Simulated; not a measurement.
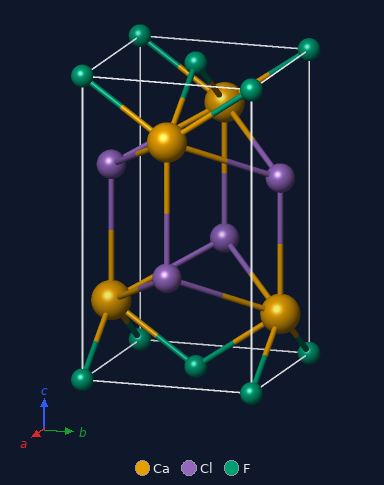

Ball-and-stick drawing of the structure, looking slightly off an axis. Thin lines show the conventional unit cell, with boundary atoms drawn in all their periodic places. Cell: a = 3.91 Å, b = 3.91 Å, c = 6.85 Å, α = 90.00°, β = 90.00°, γ = 90.00°.

About the cell: it is a structure as deposited in the Crystallography Open Database, scaled to 101.2 % of the listed volume, and it is unrelaxed. It went into a calculation with the program.

Notes on the structure:

Answer. The solid is CaClF. It is primitive tetragonal, space group P4/nmm (No. 129). The structure is of the kind named PbFCl type. With Z = 2, the cell contains 2 Ca, 2 Cl, 2 F. Each Ca is bonded to five Cl and four F (about 3.0 to 3.1 Å to Cl, 2.4 Å to F). The Cl atoms are each bonded to five Ca at about 3.0 to 3.1 Å. Each F atom is coordinated by four Ca in a tetrahedral arrangement at about 2.4 Å. The bonds build a three-dimensional framework.

Results below were computed with DFT, PAW plane waves, PBE; the settings were plane-wave cutoff 420 eV, a 7×7×4 grid in reciprocal space, Fermi-Dirac smearing of 0.1 eV, no spin polarisation.

Predict the gap.

Answer. An insulator at this level, with a gap of 5.65 eV on the k-mesh.

How charged are the atoms, by the Bader scheme?

Answer. Ca +1.63 e; Cl -0.80 e; F -0.83 e.

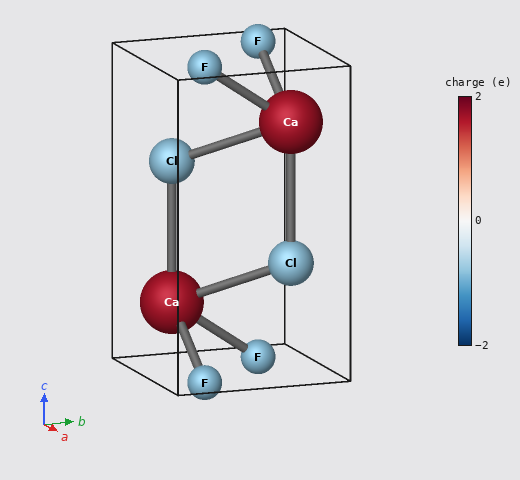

The atoms coloured by those charges. The run's cell of 6 atoms is drawn, so axes and origin can differ from the first picture.

Is this an equilibrium geometry for the method given?

Answer. No. The largest force is 0.06 eV/Å, on Ca. The pressure is 0.6 GPa, so the cell would expand.

Run time: the run behind this (6 atoms in its input) took 23 s of wall time on one thread (processor not recorded). The program was a development build.
